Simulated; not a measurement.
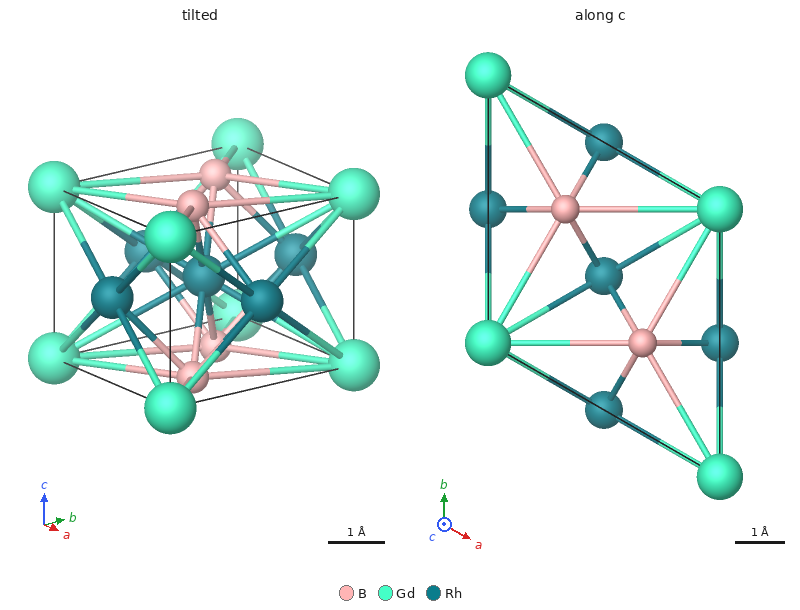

Ball-and-stick representation of a periodic structure, projected slightly off an axis and along the c axis. The conventional unit cell is drawn as a box. Cell: a = 5.47 Å, b = 5.47 Å, c = 3.15 Å, α = 90.00°, β = 90.00°, γ = 120.00°.

Shown is a structure as deposited in the Crystallography Open Database, scaled to 103.9 % of the listed volume, as it stood before any relaxation. The program was used for an electronic-structure calculation on it.

What structure is drawn here?

The material is GdB$_{2}$Rh$_{3}$. The structure has P6/mmm (No. 191) symmetry and a primitive hexagonal lattice. The prototype is CeCo₃B₂ type. It has 6 atoms to the cell (1 Gd, 2 B, 3 Rh). B is coordinated by six Rh and three Gd (about 2.2 Å to Rh, 3.2 Å to Gd). Some metal-metal contacts may not be counted. The bonds build a three-dimensional framework.

All computed values are from DFT, PAW plane waves, PBE+U. Settings: a 420 eV plane-wave basis, k-points about 0.33 Å⁻¹ apart, Fermi-Dirac smearing of 0.1 eV, U_eff = 2.87 eV on Gd f, U_eff = 1.63 eV on Rh d, collinear spins.

Which atoms carry magnetic moments in this run, and how do they order?

The state reached is ferromagnetic. Sizes: Gd 7.1 μB; net moment 14.3 μB in the run's cell of 12 atoms.

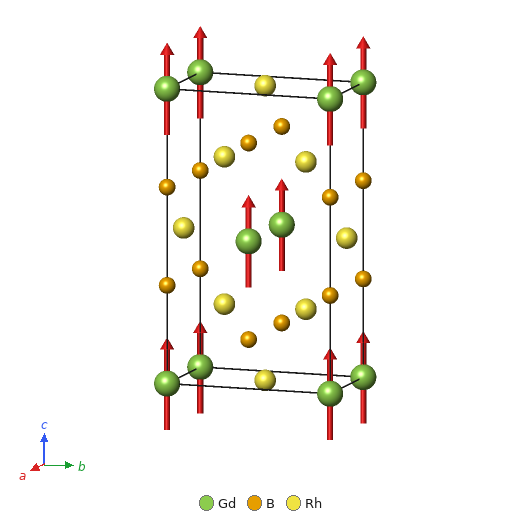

Site moments above 0.25 μB as arrows, small induced ones on non-metal atoms left out (red along the largest or up, blue against, purple across). The run's cell of 12 atoms is drawn in a reduced setting, so axes and origin can differ from the first picture.

Predict the gap.

No gap: in this calculation bands cross the Fermi level.

State the Bader charges by element.

Gd +1.54 e; B -0.06 e; Rh -0.47 e.

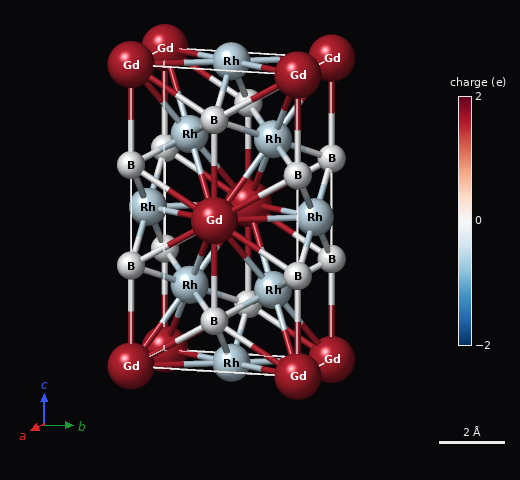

The atoms coloured by those charges. The run's cell of 12 atoms is drawn in a reduced setting, so axes and origin can differ from the first picture.

Is this an equilibrium geometry for the method given?

No. All forces vanish to within 0.01 eV/Å. The pressure is -4.6 GPa, so the cell would contract.

Run time: the run behind this (12 atoms in its input) needed 3.9 min of wall time on 2 threads (processor not recorded). The program was a development build.
